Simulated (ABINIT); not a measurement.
Run report: Zn$_{2}$SeS, band-structure run (part 3 of 3)

Continued. System: Zn$_{2}$SeS (4 atoms in the cell). Method: Kohn-Sham DFT of a periodic cell, LDA, JTH PAW LDA v2.0, no spin polarisation (ABINIT 10.8.3); cutoff 598.65 eV, 8×8×8 k-mesh, fermi-dirac of 0.05 eV. The structure derives from a Materials Project entry.

Geometry of the input (Å; fractional positions):
```
1.9537  1.1280  6.3837
-1.9537  1.1280  6.3837
0.0000  -2.2560  6.3837
Se 0.6245  0.6245  0.6245
Zn 0.4964  0.4964  0.4964
Zn 0.0037  0.0037  0.0037
S  0.1254  0.1254  0.1254
```

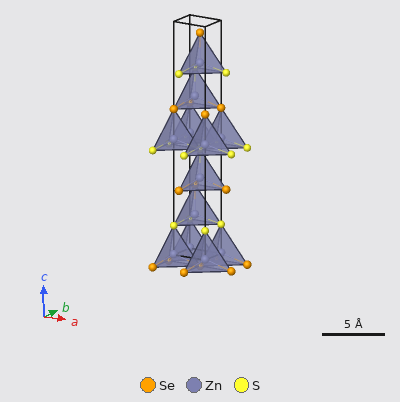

Fig. 1: The structure (polyhedral view of the cell 3 times as large as that of the calculation, set on its symmetry axes, seen slightly off an axis; polyhedra are completed across the faces of the cell). An atom can appear more than once, as a periodic image.

**What the program printed, continued**
```
 -3.6713E-02 -2.9749E-02  4.0467E-02  4.8264E-02  6.5561E-02  8.7640E-02
  2.7476E-01  2.9087E-01  3.3970E-01  3.4719E-01  4.0909E-01  4.1322E-01
  4.5434E-01  4.5625E-01  5.2278E-01  5.6425E-01
 Non-SCF case, kpt   16 (  0.50000  0.04687 -0.04687), residuals and eigenvalues=
  3.77E-12  4.21E-12  7.11E-12  7.09E-12  5.30E-12  5.40E-12  7.20E-12  5.40E-12
  6.10E-12  7.40E-12  8.17E-12  8.42E-12  4.16E-12  3.29E-12  8.55E-12  5.84E-12
  5.31E-12  1.95E-12  5.94E-12  6.41E-12  6.37E-12  3.18E-12  5.41E-12  4.83E-12
  2.55E-10  6.13E-11  1.11E-08  1.55E-06
 -3.1248E-01 -3.1175E-01 -1.0372E-01 -1.0075E-01 -1.0004E-01 -9.6204E-02
 -9.4364E-02 -9.2817E-02 -9.0792E-02 -8.6390E-02 -8.4400E-02 -8.2198E-02
 -3.6146E-02 -2.9281E-02  3.8148E-02  4.4141E-02  6.5418E-02  8.3005E-02
  2.8489E-01  3.0324E-01  3.3886E-01  3.4553E-01  3.9636E-01  4.0092E-01
  4.6544E-01  4.6974E-01  5.1294E-01  5.5145E-01
 Non-SCF case, kpt   17 (  0.50000  0.07031 -0.07031), residuals and eigenvalues=
  6.87E-12  7.94E-12  7.28E-12  5.41E-12  7.25E-12  7.40E-12  2.16E-12  4.89E-12
  7.36E-12  1.89E-12  3.10E-12  2.28E-12  5.03E-12  4.55E-12  8.31E-12  4.12E-12
  2.62E-12  2.88E-12  6.14E-12  5.58E-12  5.72E-12  6.99E-12  3.37E-12  5.58E-12
  2.92E-09  5.02E-09  3.05E-07  7.55E-06
 -3.1190E-01 -3.1123E-01 -1.0304E-01 -1.0086E-01 -9.9766E-02 -9.6711E-02
 -9.3938E-02 -9.2089E-02 -9.0971E-02 -8.6747E-02 -8.3790E-02 -8.1862E-02
 -3.5479E-02 -2.8781E-02  3.2859E-02  3.9262E-02  6.5699E-02  7.8250E-02
  2.9911E-01  3.2001E-01  3.3732E-01  3.4241E-01  3.8535E-01  3.9108E-01
  4.7358E-01  4.8212E-01  5.0379E-01  5.3606E-01
 Non-SCF case, kpt   18 (  0.50000  0.09374 -0.09374), residuals and eigenvalues=
  3.76E-12  1.30E-12  8.19E-12  6.19E-12  6.28E-12  7.60E-12  6.11E-12  5.12E-12
  7.85E-12  5.16E-12  6.39E-12  9.67E-12  4.38E-12  4.87E-12  8.35E-12  5.27E-12
  5.31E-12  8.02E-12  9.20E-12  9.86E-12  5.45E-12  5.77E-12  2.17E-12  4.97E-12
  8.08E-10  8.94E-09  3.93E-07  2.26E-06
 -3.1120E-01 -3.1062E-01 -1.0242E-01 -1.0081E-01 -9.9594E-02 -9.7048E-02
 -9.3466E-02 -9.1639E-02 -9.0770E-02 -8.7179E-02 -8.2921E-02 -8.1382E-02
 -3.5187E-02 -2.8703E-02  2.5769E-02  3.4493E-02  6.6176E-02  7.5646E-02
  3.1154E-01  3.2724E-01  3.3589E-01  3.4838E-01  3.8165E-01  3.8548E-01
  4.7387E-01  4.8818E-01  5.0287E-01  5.2221E-01
 Non-SCF case, kpt   19 (  0.50000  0.11718 -0.11718), residuals and eigenvalues=
  5.38E-12  4.75E-12  6.18E-12  7.83E-12  5.04E-12  5.56E-12  2.52E-12  7.39E-12
  9.95E-12  7.28E-12  4.14E-12  2.29E-12  9.15E-12  5.84E-12  9.06E-12  2.59E-12
  3.39E-12  5.32E-12  3.95E-12  4.83E-12  8.71E-12  6.74E-12  2.68E-12  6.59E-12
  2.68E-08  2.52E-09  2.21E-06  1.35E-07
 -3.1051E-01 -3.1001E-01 -1.0217E-01 -1.0058E-01 -9.9479E-02 -9.7171E-02
 -9.3075E-02 -9.1660E-02 -8.9951E-02 -8.7640E-02 -8.1805E-02 -8.0739E-02
 -3.5926E-02 -2.9624E-02  1.9737E-02  3.0417E-02  6.6755E-02  7.5555E-02
  3.1143E-01  3.1887E-01  3.4158E-01  3.6338E-01  3.8491E-01  3.9106E-01
  4.6805E-01  4.8616E-01  5.0534E-01  5.1494E-01
 Non-SCF case, kpt   20 (  0.50000  0.14061 -0.14061), residuals and eigenvalues=
  8.68E-12  6.37E-12  9.58E-12  6.38E-12  2.94E-12  5.00E-12  6.68E-12  5.63E-12
  6.39E-12  9.35E-12  6.02E-12  7.12E-12  5.68E-12  2.19E-12  9.36E-12  6.61E-12
  6.85E-12  8.08E-12  7.17E-12  3.89E-12  6.52E-12  9.00E-12  7.71E-12  5.21E-12
  7.56E-12  5.54E-10  1.05E-07  9.02E-08
 -3.0996E-01 -3.0952E-01 -1.0223E-01 -1.0054E-01 -9.9198E-02 -9.7156E-02
 -9.2953E-02 -9.1592E-02 -8.9084E-02 -8.8063E-02 -8.0550E-02 -7.9959E-02
 -3.8105E-02 -3.1846E-02  1.6642E-02  2.8582E-02  6.7635E-02  7.6912E-02
  3.0363E-01  3.0761E-01  3.4683E-01  3.7197E-01  3.9230E-01  4.1035E-01
  4.6348E-01  4.8037E-01  5.0115E-01  5.1346E-01
 Non-SCF case, kpt   21 (  0.50000  0.16405 -0.16405), residuals and eigenvalues=
  8.53E-12  2.15E-12  4.52E-12  9.06E-12  7.83E-12  1.99E-12  9.70E-12  5.40E-12
  7.37E-12  9.32E-12  3.90E-12  2.09E-12  6.60E-12  9.14E-12  5.95E-12  9.00E-12
  2.58E-12  3.16E-12  7.52E-12  3.44E-12  2.29E-12  7.27E-12  3.52E-12  8.59E-12
  1.27E-08  1.62E-10  3.50E-08  3.98E-07
 -3.0969E-01 -3.0929E-01 -1.0244E-01 -1.0068E-01 -9.8929E-02 -9.7117E-02
 -9.3148E-02 -9.1374E-02 -8.8693E-02 -8.8110E-02 -7.9565E-02 -7.9131E-02
 -4.1153E-02 -3.4790E-02  1.7058E-02  2.9823E-02  6.8772E-02  7.8750E-02
  2.9474E-01  2.9720E-01  3.4728E-01  3.7373E-01  4.0576E-01  4.2515E-01
  4.6353E-01  4.7796E-01  4.9581E-01  5.1094E-01
 Non-SCF case, kpt   22 (  0.50000  0.18748 -0.18748), residuals and eigenvalues=
  9.66E-12  9.76E-12  5.89E-12  7.26E-12  6.50E-12  4.21E-12  8.96E-12  6.17E-12
  5.55E-12  6.83E-12  8.82E-12  3.52E-12  5.78E-12  5.94E-12  8.85E-12  9.01E-12
  1.73E-12  2.83E-12  6.33E-12  6.84E-12  9.87E-12  9.37E-12  4.68E-12  7.15E-12
  1.77E-10  7.18E-11  3.25E-09  1.66E-07
 -3.0985E-01 -3.0943E-01 -1.0276E-01 -1.0077E-01 -9.8849E-02 -9.7191E-02
 -9.3519E-02 -9.1236E-02 -8.8924E-02 -8.7679E-02 -7.9490E-02 -7.8645E-02
 -4.3483E-02 -3.6985E-02  2.0463E-02  3.3898E-02  6.9936E-02  8.0499E-02
  2.8664E-01  2.8910E-01  3.4474E-01  3.7209E-01  4.1583E-01  4.2868E-01
  4.6236E-01  4.7641E-01  4.9853E-01  5.1763E-01

--- !ResultsGS
iteration_state: {dtset: 2, }
comment   : Summary of ground state results
lattice_vectors:
- [  3.6920517,   2.1316071,  12.0633561, ]
- [ -3.6920517,   2.1316071,  12.0633561, ]
- [  0.0000000,  -4.2632141,  12.0633561, ]
lattice_lengths: [  12.79451,   12.79451,   12.79451, ]
lattice_angles: [ 33.544,  33.544,  33.544, ] # degrees, (23, 13, 12)
lattice_volume:   5.6963193E+02
convergence: {deltae:  0.000E+00, res2:  0.000E+00, residm:  9.998E-12, diffor:  0.000E+00, }
etotal    :  -1.49189761E+02
entropy   :   0.00000000E+00
fermie    :   1.67194642E-01
cartesian_stress_tensor: null
pressure_GPa: null
xred      :
- [  6.2453E-01,   6.2453E-01,   6.2453E-01, Se]
- [  4.9638E-01,   4.9638E-01,   4.9638E-01, Zn]
- [  3.7439E-03,   3.7439E-03,   3.7439E-03, Zn]
- [  1.2535E-01,   1.2535E-01,   1.2535E-01,  S]
cartesian_forces: null
force_length_stats: {min: null, max: null, mean: null, }
...

 Integrated electronic density in atomic spheres:
 ------------------------------------------------
 Atom  Sphere_radius  Integrated_density
    1        2.21132          4.02705171
    2        2.30770         10.76683782
    3        2.30770         10.82550670
    4        1.90380          3.56725400

================================================================================

 ----iterations are completed or convergence reached----

 Mean square residual over all n,k,spin=   57.012E-13; max=  99.982E-13
 reduced coordinates (array xred) for    4 atoms
       0.624526940000      0.624526940000      0.624526940000
       0.496377390000      0.496377390000      0.496377390000
       0.003743860000      0.003743860000      0.003743860000
       0.125350810000      0.125350810000      0.125350810000

 cartesian coordinates (angstrom) at end:
    1     -0.00000000000000    -0.00000000003305    11.96029010834126
    2     -0.00000000000000    -0.00000000002627     9.50610327173596
    3     -0.00000000000000    -0.00000000000020     0.07169851107626
    4      0.00000000000000    -0.00000000000663     2.40058828033193
 length scales=  1.000000000000  1.000000000000  1.000000000000 bohr
              =  0.529177210544  0.529177210544  0.529177210544 angstroms
 Eigenvalues (   eV  ) for nkpt=  22  k points:
 kpt#   1, nband= 28, wtk=  1.00000, kpt=  0.0000  0.0000  0.0000 (reduced coord)
  -9.52407   -8.64250   -2.91009   -2.91009   -2.86796   -2.71354   -2.71354   -2.48020
  -2.48020   -2.36964   -2.36964   -2.25440   -1.64644    2.70815    2.70815    3.69793
   3.88778    3.88778    5.12928    6.50949    9.65460    9.65460    9.72290   10.29787
  10.29787   12.24238   14.27629   15.00260
 kpt#   2, nband= 28, wtk=  1.00000, kpt=  0.0385  0.0000  0.0000 (reduced coord)
  -9.51415   -8.63752   -2.91014   -2.90774   -2.86635   -2.71360   -2.71134   -2.48217
  -2.48021   -2.37326   -2.36980   -2.25306   -1.62863    2.61733    2.69178    3.67422
   3.72192    3.86093    5.28294    6.61211    9.61200    9.69450    9.75257   10.22372
  10.34240   12.27959   14.36716   15.03045
 kpt#   3, nband= 28, wtk=  1.00000, kpt=  0.0769  0.0000  0.0000 (reduced coord)
  -9.48465   -8.62290   -2.91023   -2.90083   -2.86151   -2.71383   -2.70490   -2.48765
  -2.48023   -2.38224   -2.37023   -2.24984   -1.57692    2.37492    2.64433    3.33325
   3.62803    3.78363    5.61492    6.87987    9.48799    9.81024    9.83714   10.06177
  10.47302   12.33454   14.55293   14.71725
 kpt#   4, nband= 28, wtk=  1.00000, kpt=  0.1154  0.0000  0.0000 (reduced coord)
  -9.43637   -8.59966   -2.91003   -2.88967   -2.85340   -2.71425   -2.69456   -2.49526
  -2.48032   -2.39298   -2.37071   -2.24589   -1.49591    2.04038    2.57039    2.88058
   3.53672    3.66456    5.99721    7.22759    9.31960    9.78502    9.99140   10.08326
  10.68135   12.32048   14.12541   15.09395
 kpt#   5, nband= 28, wtk=  1.00000, kpt=  0.1538  0.0000  0.0000 (reduced coord)
  -9.37068   -8.56947   -2.90903   -2.87485   -2.84205   -2.71501   -2.68100   -2.50296
  -2.48046   -2.40294   -2.37087   -2.24124   -1.39209    1.66465    2.40701    2.47656
   3.41065    3.51543    6.37949    7.56478    9.14509    9.65001   10.22245   10.29820
  10.95424   12.21859   13.65749   15.16202
 kpt#   6, nband= 28, wtk=  1.00000, kpt=  0.1923  0.0000  0.0000 (reduced coord)
  -9.28955   -8.53467   -2.90643   -2.85713   -2.82752   -2.71624   -2.66519   -2.50886
  -2.48062   -2.41095   -2.37033   -2.23476   -1.27399    1.28418    1.93614    2.37030
   3.25150    3.34854    6.73364    7.80459    8.99140    9.63157   10.48501   10.54499
  11.27412   12.07085   13.27928   14.87091
 kpt#   7, nband= 28, wtk=  1.00000, kpt=  0.2308  0.0000  0.0000 (reduced coord)
  -9.19553   -8.49823   -2.90145   -2.83746   -2.80998   -2.71770   -2.64838   -2.51226
  -2.48067   -2.41662   -2.36870   -2.22452   -1.15425    0.92830    1.48240    2.25909
   3.06189    3.17527    7.03532    7.90421    8.87578    9.75546   10.75200   10.75962
  11.61798   11.94129   13.07472   14.45445
 kpt#   8, nband= 28, wtk=  1.00000, kpt=  0.2692  0.0000  0.0000 (reduced coord)
  -9.09184   -8.46367   -2.89348   -2.81688   -2.78975   -2.71840   -2.63207   -2.51376
  -2.48027   -2.41989   -2.36576   -2.20855   -1.05337    0.62501    1.06044    2.14976
   2.84522    3.00548    7.25887    7.90764    8.81399    9.92623   10.85135   11.02831
  11.90068   11.95356   13.12035   14.04376
 kpt#   9, nband= 28, wtk=  1.00000, kpt=  0.3077  0.0000  0.0000 (reduced coord)
  -8.98231   -8.43494   -2.88258   -2.79654   -2.76817   -2.71552   -2.61783   -2.51466
  -2.47894   -2.42081   -2.36152   -2.18646   -1.00052    0.38591    0.70686    2.04822
   2.60563    2.84747    7.38434    7.88400    8.81642   10.01210   10.85243   11.27774
  11.99582   12.23520   13.38538   13.71807
 kpt#  10, nband= 28, wtk=  1.00000, kpt=  0.3462  0.0000  0.0000 (reduced coord)
  -8.87133   -8.41613   -2.86992   -2.77757   -2.75024   -2.70236   -2.60702   -2.51628
  -2.47633   -2.41846   -2.35641   -2.16241   -1.01411    0.13154    0.53930    1.95929
   2.34798    2.70820    7.42226    7.86355    8.87577    9.97042   10.83432   11.50159
  12.15065   12.41343   13.41342   13.93756
 kpt#  11, nband= 28, wtk=  1.00000, kpt=  0.3846  0.0000  0.0000 (reduced coord)
  -8.76366   -8.41113   -2.85767   -2.76105   -2.74064   -2.67352   -2.60012   -2.51999
  -2.47256   -2.40948   -2.35106   -2.14801   -1.06603   -0.17006    0.58530    1.88670
   2.07796    2.59342    7.41445    7.84295    8.96857    9.84652   10.86343   11.70032
  12.14340   12.46915   13.51072   14.45800
 kpt#  12, nband= 28, wtk=  1.00000, kpt=  0.4231  0.0000  0.0000 (reduced coord)
  -8.66422   -8.42315   -2.84805   -2.74812   -2.73561   -2.63571   -2.59666   -2.52763
  -2.46851   -2.38751   -2.34636   -2.15966   -1.09521   -0.45408    0.74411    1.80268
   1.83315    2.50783    7.39588    7.81990    9.07447    9.69199   10.96716   11.87791
  11.93791   12.42794   13.84630   14.96820
 kpt#  13, nband= 28, wtk=  1.00000, kpt=  0.4615  0.0000  0.0000 (reduced coord)
  -8.57779   -8.45414   -2.84216   -2.73980   -2.73257   -2.59932   -2.59539   -2.54029
  -2.46538   -2.34734   -2.34310   -2.20288   -1.06132   -0.68989    0.95502    1.53452
   1.80040    2.45497    7.38210    7.80079    9.18259    9.54294   11.14114   11.66950
  12.03789   12.33030   14.19401   15.35346
 kpt#  14, nband= 28, wtk=  1.00000, kpt=  0.5000  0.0000  0.0000 (reduced coord)
  -8.51709   -8.49583   -2.84023   -2.73692   -2.73150   -2.59513   -2.57894   -2.55187
  -2.46423   -2.34196   -2.30987   -2.24414   -1.00487   -0.81447    1.11745    1.35473
   1.78938    2.43709    7.37729    7.79332    9.24970    9.46007   11.31262   11.46348
  12.15158   12.23419   14.34569   15.50018
 kpt#  15, nband= 28, wtk=  1.00000, kpt=  0.5000  0.0234 -0.0234 (reduced coord)
  -8.51344   -8.49257   -2.83550   -2.73839   -2.72880   -2.60309   -2.57589   -2.54329
  -2.46600   -2.34429   -2.30655   -2.24227   -0.99902   -0.80950    1.10115    1.31332
   1.78399    2.38481    7.47655    7.91503    9.24370    9.44762   11.13200   11.24419
  12.36333   12.41510   14.22560   15.35412
 kpt#  16, nband= 28, wtk=  1.00000, kpt=  0.5000  0.0469 -0.0469 (reduced coord)
  -8.50298   -8.48324   -2.82226   -2.74163   -2.72217   -2.61784   -2.56778   -2.52568
  -2.47058   -2.35078   -2.29664   -2.23673   -0.98357   -0.79676    1.03806    1.20113
   1.78012    2.25867    7.75235    8.25160    9.22084    9.40233   10.78563   10.90971
  12.66531   12.78235   13.95778   15.00562
 kpt#  17, nband= 28, wtk=  1.00000, kpt=  0.5000  0.0703 -0.0703 (reduced coord)
  -8.48715   -8.46913   -2.80374   -2.74448   -2.71477   -2.63163   -2.55619   -2.50588
  -2.47544   -2.36049   -2.28003   -2.22759   -0.96542   -0.78317    0.89414    1.06837
   1.78777    2.12929    8.13925    8.70779    9.17901    9.31743   10.48593   10.64180
  12.88688   13.11925   13.70885   14.58687
 kpt#  18, nband= 28, wtk=  1.00000, kpt=  0.5000  0.0937 -0.0937 (reduced coord)
  -8.46827   -8.45236   -2.78697   -2.74316   -2.71010   -2.64081   -2.54333   -2.49363
  -2.46998   -2.37227   -2.25639   -2.21452   -0.95750   -0.78105    0.70120    0.93861
   1.80073    2.05843    8.47754    8.90455    9.13990    9.47982   10.38515   10.48945
  12.89456   13.28399   13.68371   14.20995
 kpt#  19, nband= 28, wtk=  1.00000, kpt=  0.5000  0.1172 -0.1172 (reduced coord)
  -8.44947   -8.43574   -2.78017   -2.73684   -2.70697   -2.64416   -2.53269   -2.49421
  -2.44769   -2.38479   -2.22603   -2.19703   -0.97761   -0.80610    0.53708    0.82768
   1.81650    2.05594    8.47434    8.67688    9.29481    9.88805   10.47385   10.64136
  12.73641   13.22918   13.75101   14.01211
 kpt#  20, nband= 28, wtk=  1.00000, kpt=  0.5000  0.1406 -0.1406 (reduced coord)
  -8.43445   -8.42254   -2.78169   -2.73595   -2.69931   -2.64375   -2.52937   -2.49234
  -2.42410   -2.39631   -2.19187   -2.17580   -1.03689   -0.86656    0.45285    0.77775
   1.84045    2.09287    8.26216    8.37039    9.43761   10.12171   10.67509   11.16613
  12.61195   13.07145   13.63696   13.97197
 kpt#  21, nband= 28, wtk=  1.00000, kpt=  0.5000  0.1640 -0.1640 (reduced coord)
  -8.42720   -8.41619   -2.78751   -2.73952   -2.69199   -2.64268   -2.53468   -2.48641
  -2.41346   -2.39761   -2.16508   -2.15327   -1.11982   -0.94669    0.46418    0.81152
   1.87139    2.14290    8.02030    8.08733    9.44988   10.16964   11.04141   11.56902
  12.61331   13.00592   13.49156   13.90335
 kpt#  22, nband= 28, wtk=  1.00000, kpt=  0.5000  0.1875 -0.1875 (reduced coord)
  -8.43153   -8.41989   -2.79634   -2.74200   -2.68982   -2.64469   -2.54477   -2.48266
  -2.41976   -2.38588   -2.16304   -2.14003   -1.18323   -1.00642    0.55683    0.92241
   1.90306    2.19048    7.80000    7.86681    9.38082   10.12519   11.31529   11.66502
  12.58143   12.96366   13.56575   14.08546

== END DATASET(S) ==============================================================
================================================================================

 -outvars: echo values of variables after computation  --------
            acell      1.0000000000E+00  1.0000000000E+00  1.0000000000E+00 Bohr
           etotal1    -1.4918976144E+02
            fcart1    -6.6391196349E-20 -5.4315155586E-20  1.4196010597E-04
                       1.9988567992E-20  2.8489869432E-21 -5.9480727903E-05
                      -1.1028716458E-19  2.3421864307E-20  2.2959477694E-04
                       1.5668979294E-19  2.8044304335E-20 -3.1207415501E-04
            rprim      3.6920517251E+00  2.1316070573E+00  1.2063356141E+01
                      -3.6920517251E+00  2.1316070573E+00  1.2063356141E+01
                       0.0000000000E+00 -4.2632141147E+00  1.2063356141E+01
           strten1     1.2852511299E-04  1.2852511307E-04  1.2848737297E-04
                       1.5145439642E-14  0.0000000000E+00  0.0000000000E+00
           xangst     -4.0366314576E-17 -3.3048893220E-11  1.1960290108E+01
                      -5.7586917038E-17 -2.6267196897E-11  9.5061032717E+00
                      -1.2233904227E-18 -1.9811735307E-13  7.1698511076E-02
                       7.0448333651E-18 -6.6333536458E-12  2.4005882803E+00
             xred      6.2452694000E-01  6.2452694000E-01  6.2452694000E-01
                       4.9637739000E-01  4.9637739000E-01  4.9637739000E-01
                       3.7438600000E-03  3.7438600000E-03  3.7438600000E-03
                       1.2535081000E-01  1.2535081000E-01  1.2535081000E-01
 Calculation completed.
```

**Results in brief**

```tsv
quantity	value
outcome	converged
space group (tolerance 0.01 Å)	R3m (160)
electrons treated	36
free energy	−4059.6602 eV
Fermi energy	4.550 eV
gap on the k-point mesh	1.24 eV
gap on the band path	1.24 eV
pressure	−3.78 GPa
largest force (length of the vector)	0.016 eV/Å
wall time	3.4 min (CPU time 14 min)
peak memory	0.8 GiB
```

Hardware used: 4 MPI ranks of Arm Neoverse V2. The host was shared with other jobs.
